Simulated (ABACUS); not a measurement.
## Energy of HfS2 along an even scaling of the cell

System: HfS2 (P-3m1, 3 atoms in the cell).
Method: Kohn-Sham DFT of a periodic cell, PBEsol, PseudoDojo NC SR 0.4.1 PBEsol standard, no spin polarisation (ABACUS 3.10.1).

The 7 runs differ only in the geometry, by an even scaling of the cell at fixed fractional positions. The structure derives from a Materials Project entry.

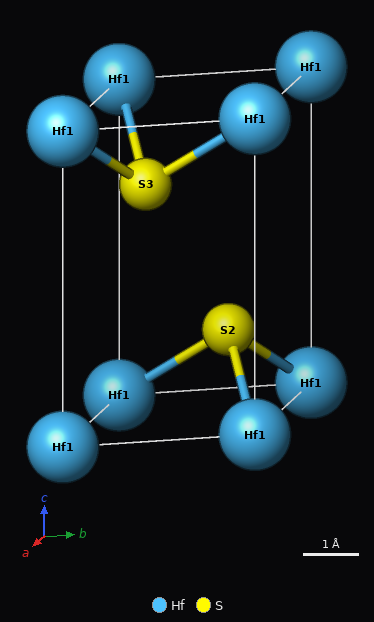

Figure 1. The structure of run 4 (ball-and-stick view of the cell of the calculation, seen slightly off an axis; atoms are numbered from 1 in the order of the input). An atom can appear more than once, as a periodic image.

**Input of run 4**
```
INPUT_PARAMETERS
suffix              HfS2
calculation         scf
basis_type          pw
pseudo_dir          ./
symmetry            1
dft_functional      pbesol
ecutwfc             58
pseudo_rcut         7
nspin               1
nbands              16
ks_solver           dav
smearing_method     fd
smearing_sigma      0.00367493
scf_thr             1e-08
scf_nmax            100
mixing_type         broyden
mixing_beta         0.7
cal_force           1
cal_stress          1
kpar                4
```

**File STRU of run 4**
```
ATOMIC_SPECIES
Hf 178.4900 Hf.upf
S 32.0600 S.upf

LATTICE_CONSTANT
1.8897261246

LATTICE_VECTORS
3.6396641800 0.0000000000 0.0000000000
-1.8198320900 3.1520416411 0.0000000000
0.0000000000 0.0000000000 6.0555624700

ATOMIC_POSITIONS
Direct

Hf
0.0
1
0.0000000000 0.0000000000 0.0000000000 1 1 1

S
0.0
2
0.3333333333 0.6666666667 0.2360479500 1 1 1
0.6666666667 0.3333333333 0.7639520500 1 1 1
```

**File KPT of run 4**
```
K_POINTS
0
Gamma
8 8 5 0 0 0
```

Command:
```bash
OMP_NUM_THREADS=1 mpirun -np 4 abacus > log
```

Lattice vectors (Å) and fractional positions of run 4:
```
   3.639664    0.000000    0.000000
  -1.819832    3.152042    0.000000
   0.000000    0.000000    6.055562
Hf  0.000000  0.000000  0.000000
S   0.333333  0.666667  0.236048
S   0.666667  0.333333  0.763952
```

Run 3 differs from it as follows:
```diff
-3.6396641800 0.0000000000 0.0000000000
--1.8198320900 3.1520416411 0.0000000000
-0.0000000000 0.0000000000 6.0555624700
+3.6152361676 0.0000000000 0.0000000000
+-1.8076180838 3.1308863618 0.0000000000
+0.0000000000 0.0000000000 6.0149198866
```

**Results, with one run withheld**

```tsv
run	volume per atom (Å³)	free energy per atom, from the lowest run given (meV)	pressure (GPa)	gap on the mesh (eV)
1	21.768	12.22	4.77	1.07
2	22.231	1.88	2.41	1.09
3	22.694	?	?	?
4	23.157	0.00	−1.64	1.14
5	23.620	7.26	−3.37	1.16
6	24.084	19.27	−4.93	1.18
7	24.547	35.58	−6.34	1.19
```

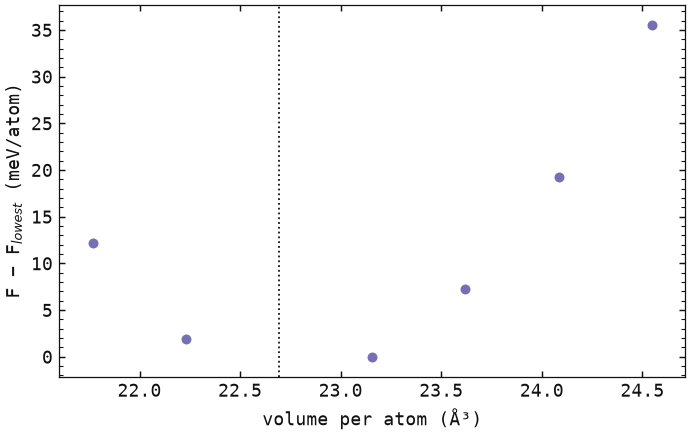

Figure 2. Free energy per atom of the runs given; the dotted line marks run 3.

Estimate the energy of run 3 from the others.

A cubic polynomial in V^(−2/3) (the Birch–Murnaghan form), fitted to the 6 runs given, misses them by at most 0.01 meV per atom. With x = V^(−2/3) − 0.12294 Å⁻², it reads F = 0.44538 − 3163.1 x + 1.0064e+06 x² + 3.3453e+05 x³ (meV per atom). At run 3 it gives −1.98 meV per atom, and the run itself gives −1.98. The slope of the fit gives a pressure −dF/dV of 0.29 GPa there, and the run prints 0.28 GPa. The fit has its minimum at 22.761 Å³ per atom, where V d²F/dV² gives 97.8 GPa. Cell shape and fractional positions are held, so this is the stiffness under even scaling; the relaxed bulk modulus wasn't computed and can be far lower in a crystal of layers, chains or molecules like this one. The gap on the mesh goes, without turning, from 1.07 eV in run 1 to 1.19 eV in run 7; run 3 has 1.12 eV. These are gaps of this functional on this mesh, which can miss the band edges; they aren't the measured gap.

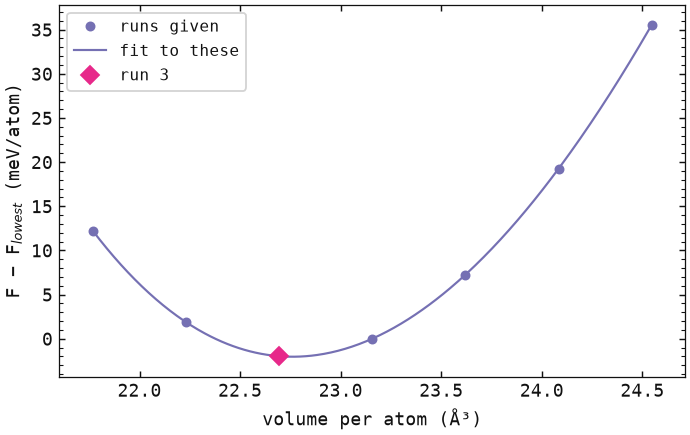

Figure 3. The fit and the withheld run.

**Some lines of the output (run 3)**
```
[...]
                             Volume (A^3) = 68.0822
 E_Fermi        0.5281296581         7.1855726333
 E_Fermi        0.5484618495         7.4622062889
 E_Fermi        0.5466803350         7.4379675400
 E_Fermi        0.5470948876         7.4436078187
 E_Fermi        0.5475029239         7.4491594369
 E_Fermi        0.5476556763         7.4512377397
 E_Fermi        0.5477516969         7.4525441665
 E_KS(sigma->0) -157.1823259044      -2138.5752571931
 E_Fermi        0.5477393625         7.4523763491
 final etot is -2138.5752577 eV
 EFERMI = 7.4523763491 eV
 TOTAL-PRESSURE: 2.808057 KBAR
 !FINAL_ETOT_IS -2138.5752577068583378 eV
```

Notes: Spin–orbit coupling is left out, which matters for Hf.

Timing: 7 timed runs behind this (PBEsol equation of state; inputs of 3 atoms) took 15 to 17 s of wall time each (median 16 s), on 4 MPI ranks of Intel Xeon Platinum 8259CL (Skylake/Cascade Lake). The hosts were shared, so the times are rough.
